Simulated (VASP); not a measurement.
**Energy of Sb along an even scaling of the cell**

System: Sb (2 atoms in the cell).
Method: Kohn-Sham DFT of a periodic cell, PBEsol, VASP PAW PBE potentials, recommended, no spin polarisation (VASP 6.6.1).

The 7 runs differ only in the geometry, by an even scaling of the cell at fixed fractional positions. The structure derives from an entry of the Crystallography Open Database.

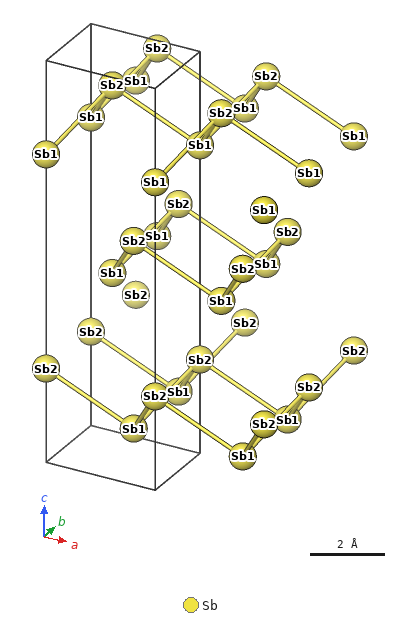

Figure 1. The structure of run 4 (ball-and-stick view of the cell 3 times as large as that of the calculation, set on its symmetry axes, repeated 2 × 2 × 1, seen slightly off an axis; atoms are numbered from 1 in the order of the input).

### INCAR of run 4
```
PREC = Accurate ; ENCUT = 520
EDIFF = 1E-7 ; ISMEAR = -1
SIGMA = 0.05 ; LREAL = F
LASPH = T ; NELM = 100
ALGO = Normal ; ISIF = 2
LWAVE = F ; LCHARG = F
GGA = PS ; NBANDS = 12
```

### KPOINTS of run 4
```
regular mesh
0
Gamma
  8 8 8
```

### POSCAR of run 4
```
Sb
1.0
    2.1542000000      1.2437279499      3.7580000000
   -2.1542000000      1.2437279499      3.7580000000
    0.0000000000     -2.4874558998      3.7580000000
Sb
2
Direct
    0.7665100000      0.7665100000      0.7665100000
    0.2334900000      0.2334900000      0.2334900000
```

Command:
```bash
cat potpaw_PBE.64/Sb/POTCAR > POTCAR
mpirun -np 1 vasp_std > vasp.out
```

Run 3 differs from it as follows:
```diff
-    2.1542000000      1.2437279499      3.7580000000
-   -2.1542000000      1.2437279499      3.7580000000
-    0.0000000000     -2.4874558998      3.7580000000
+    2.1397418462      1.2353805309      3.7327777635
+   -2.1397418462      1.2353805309      3.7327777635
+    0.0000000000     -2.4707610619      3.7327777635
```

### Results, with one run withheld

| run | volume per atom (Å³) | free energy per atom, from the lowest run given (meV) | pressure (GPa) |
| --- | --- | --- | --- |
| 1 | 28.393 | 24.72 | 4.41 |
| 2 | 28.998 | 11.10 | 2.84 |
| 3 | 29.602 | ? | ? |
| 4 | 30.206 | 0.00 | 0.20 |
| 5 | 30.810 | 1.39 | −0.92 |
| 6 | 31.414 | 6.75 | −1.91 |
| 7 | 32.018 | 15.67 | −2.81 |

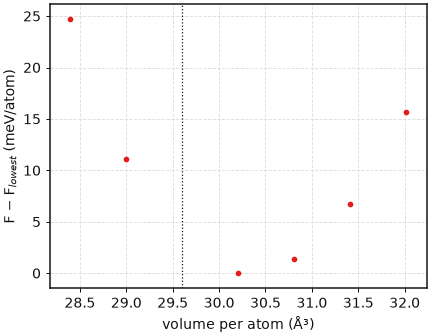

Figure 2. Free energy per atom of the runs given; the dotted line marks run 3.

What should run 3 give?

A cubic polynomial in V^(−2/3) (the Birch–Murnaghan form), fitted to the 6 runs given, misses them by under 0.01 meV per atom. With x = V^(−2/3) − 0.10298 Å⁻², it reads F = −0.046727 + 262.71 x + 1.1676e+06 x² + 3.3608e+06 x³ (meV per atom). At run 3 it gives 3.06 meV per atom, and the run itself gives 3.06. The slope of the fit gives a pressure −dF/dV of 1.45 GPa there, and the run prints 1.45 GPa. The fit has its minimum at 30.310 Å³ per atom, where V d²F/dV² gives 58 GPa. Cell shape and fractional positions are held, so this is the stiffness under even scaling; the relaxed bulk modulus wasn't computed.

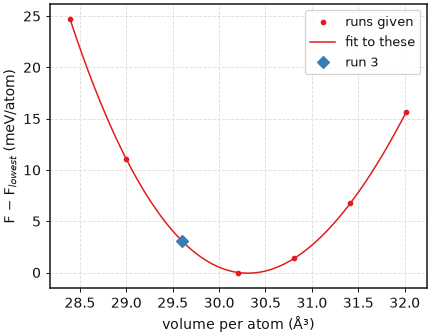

Figure 3. The fit and the withheld run.

### OSZICAR and lines of OUTCAR (run 3)
```
N       E                     dE             d eps       ncg     rms          rms(c)
DAV:   1     0.333785233786E+02    0.33379E+02   -0.35388E+03  1560   0.654E+02
DAV:   2    -0.729710618674E+01   -0.40676E+02   -0.39170E+02  2036   0.108E+02
DAV:   3    -0.911521532495E+01   -0.18181E+01   -0.18093E+01  1908   0.254E+01
DAV:   4    -0.913058406232E+01   -0.15369E-01   -0.15367E-01  1820   0.278E+00
DAV:   5    -0.913077247368E+01   -0.18841E-03   -0.18841E-03  1920   0.338E-01    0.300E+00
DAV:   6    -0.911962434649E+01    0.11148E-01   -0.24946E-03  1828   0.278E-01    0.180E+00
DAV:   7    -0.911292789012E+01    0.66965E-02   -0.60979E-03  1800   0.430E-01    0.514E-02
DAV:   8    -0.911296258180E+01   -0.34692E-04   -0.14146E-04  1872   0.794E-02    0.162E-02
DAV:   9    -0.911297030098E+01   -0.77192E-05   -0.13598E-05  1876   0.217E-02    0.653E-03
DAV:  10    -0.911296973306E+01    0.56792E-06   -0.95995E-07  1820   0.558E-03    0.122E-03
DAV:  11    -0.911296989815E+01   -0.16509E-06   -0.20614E-07  1768   0.239E-03    0.414E-04
DAV:  12    -0.911296990285E+01   -0.47008E-08   -0.16928E-08   968   0.755E-04
   1 F= -.91129699E+01 E0= -.91115682E+01  d E =-.280344E-02
[... from OUTCAR:]
  free energy    TOTEN  =        -9.11296990 eV
  energy without entropy =       -9.11016647  energy(sigma->0) =       -9.11156819
 E-fermi :   7.4684     XC(G=0):  -9.7504     alpha+bet :-12.0936
  free  energy   TOTEN  =        -9.1129699028 eV
  energy  without entropy=       -9.1101664673  energy(sigma->0) =       -9.11156819
```

Wall time of the runs with 2 atoms in the input: PBEsol single point, 42 s; PBEsol equation of state (5 runs), 44 to 54 s each. They ran on one MPI rank of Intel Xeon Platinum 8488C (Sapphire Rapids). The times give a sense of scale, and aren't a controlled comparison. The hosts were shared, so the times are rough.
